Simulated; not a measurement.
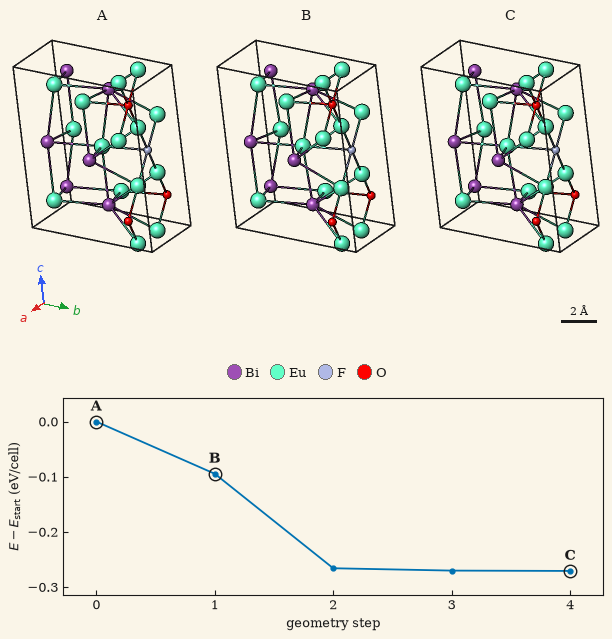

Frames of a relaxation of a defect cell of composition Eu12Bi6O2F, marked on the history of the run. Style: ball-and-stick. Shown: the cell of the calculation (origin shifted), slightly off an axis.

Level of theory: DFT PBE, scalar-relativistic, plane waves, PAW. Settings: plane-wave cutoff 420 eV; k-point mesh 4 × 4 × 4; occupations gaussian; smearing width 0.05 eV; collinear spin; atoms relaxed in a fixed cell; force threshold 0.03 eV/Å; at most 40 steps.

What happens along the run?

The largest moves, 0.17 Å, are those of Eu atoms. By element the largest moves are Eu 0.17 Å, Bi 0.06 Å. O and F stay in place. The cell stays as it was. Among the contacts that change: Eu–F 2.818 → 2.988 Å, Eu–Eu 3.481 → 3.620 Å, Bi–Eu 3.366 → 3.253 Å, Eu–Eu 3.481 → 3.573 Å. Among the angles between lasting bonds that change: Bi–Eu–Bi 166.1° → 158.9°, Bi–Eu–Bi 166.1° → 160.4°, Bi–Eu–Bi 96.9° → 100.6°. After 4 geometry steps the energy has fallen by 0.271 eV per cell of the calculation. The largest force component goes from 0.95 to 0.0041 eV/Å. Cost: 9.5 min on 8 threads of Arm Neoverse V2, on a shared host, peak memory 7.4 GiB. From step 0 to 1: Eu atoms move most (0.20 Å), energy −94.5 meV per cell of the calculation. From step 1 to 4: Eu atoms move most (0.08 Å), energy −0.176 eV per cell of the calculation.

Limits of the set-up: the periodic images lie only 7.0 Å apart, so the values are limited by the cell's size; 4f states are treated without a Hubbard U.
